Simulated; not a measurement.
System: Ta₂O₅, space group C2/c (No. 15).

Input of the run:
```
crystal:
  lattice:
    - [6.4089579686, -2.4341532041, 0.0349730729]
    - [6.4089579686, 2.4341532041, 0.0349730729]
    - [-1.3361237434, 0.0, 5.3615667851]
  atoms:
    - { symbol: Ta, position: [0.895184265, 0.3859495355, 0.7676275019] }
    - { symbol: Ta, position: [0.6140504645, 0.104815735, 0.7323724981] }
    - { symbol: Ta, position: [0.104815735, 0.6140504645, 0.2323724981] }
    - { symbol: Ta, position: [0.3859495355, 0.895184265, 0.2676275019] }
    - { symbol: O, position: [0.8969634872, 0.1030365128, 0.75] }
    - { symbol: O, position: [0.1030365128, 0.8969634872, 0.25] }
    - { symbol: O, position: [0.3364886188, 0.4419870864, 0.5223078055] }
    - { symbol: O, position: [0.5580129136, 0.6635113812, -0.0223078055] }
    - { symbol: O, position: [0.6635113812, 0.5580129136, 0.4776921945] }
    - { symbol: O, position: [0.4419870864, 0.3364886188, 1.0223078055] }
    - { symbol: O, position: [0.8656433103, 0.7240537527, 0.8719506077] }
    - { symbol: O, position: [0.2759462473, 0.1343566897, 0.6280493923] }
    - { symbol: O, position: [0.1343566897, 0.2759462473, 0.1280493923] }
    - { symbol: O, position: [0.7240537527, 0.8656433103, 0.3719506077] }
basis:
  ecutwfc: 420
kpoints:
  mp_grid: { grid: [6, 6, 4] }
hamiltonian:
  xc: pbesol
scf:
  occupations: { method: fixed }
output:
  eigenvalues: true
phonons:
  method: dfpt
  dielectric: true
  rigid_motions: translations
```

Launched with:
```bash
dft run input.yaml --threads 4 --pin off --max-ram 12288MiB --backend cpu --events-out ev --progress --plain --runs-dir out
```

How it was computed, with an electronic-structure code: infrared-active and silent optical phonons at the zone centre of an insulator with atoms at rest in the given cell, intensity summed over the level, zero macroscopic field, imaginary frequencies are negative; PAW. Level: PBEsol, no spin polarisation.

| setting | value |
| --- | --- |
| wave cutoff | 420 eV |
| k mesh | 6×6×4 |
| occupations | fixed |
| pressure | 0 GPa |

Describe the result: the infrared spectrum of the zone-centre phonons.

The strongest infrared line is at 710.1 cm⁻¹, followed by 475.6 (96 % of it), 254.2 (77 % of it) and 198.8 (70 % of it).

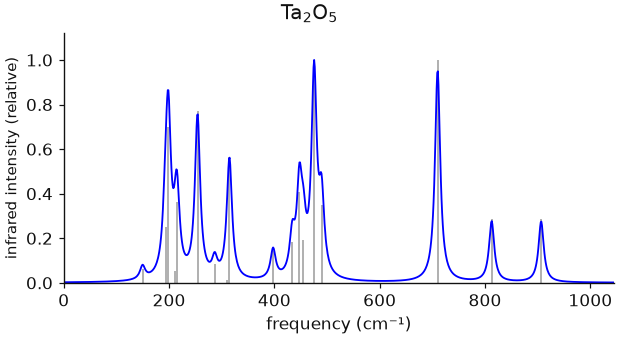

Lines are broadened by Lorentzians of 12 cm⁻¹ full width; the spectrum is scaled to its strongest line. These are zero-field (TO) frequencies; inactive modes don't show.

Time and hardware: the PBEsol phonon run behind this took 20 min (wall time) on 4 threads of Intel Xeon at 2.5 GHz (Skylake/Cascade Lake), with a peak memory of 3.8 GiB. The host was shared, and the program was a development build.
